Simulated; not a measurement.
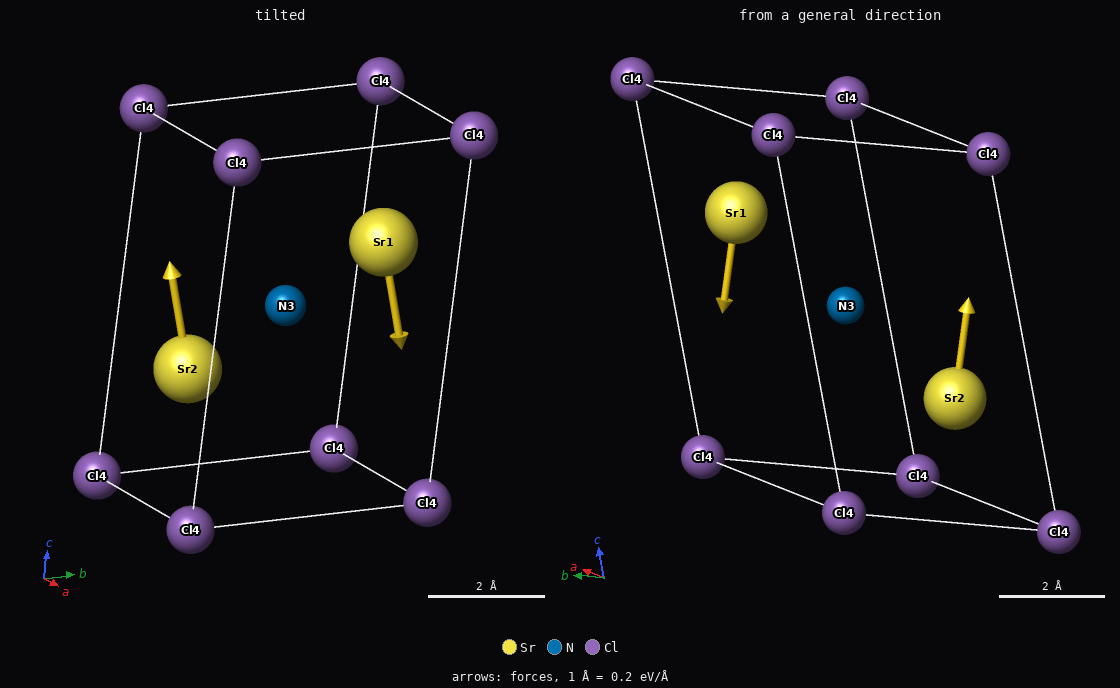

View slightly off an axis and from a general direction, drawn as a spheres-only model. The cell (the run's own, in a reduced setting) is drawn as a box. The arrows are the computed forces on the atoms.

System: Sr2NCl. Theory: DFT PBE, scalar-relativistic, plane waves, PAW. Numerical settings: a kinetic-energy cutoff of 420 eV, k-points about 0.19 Å⁻¹ apart, Gaussian smearing of 0.05 eV, no spin polarisation.

Q: Would an optimiser stop at this geometry?

A: No. The atoms still feel forces of up to about 0.29 eV/Å, far above a usual threshold of 0.01 to 0.03 eV/Å.

Q: Identify the atom with the maximum force.

A: Sr1 and Sr2, about 0.29 eV/Å.

The cell started as a structure as deposited in the Crystallography Open Database. The cell was then strained or its atoms displaced on purpose. It was the input of a calculation with the program.

Time and hardware: the PBE single point behind this (4 atoms in its input) took 6.8 s of wall time on one thread (processor not recorded). The program was a development build.
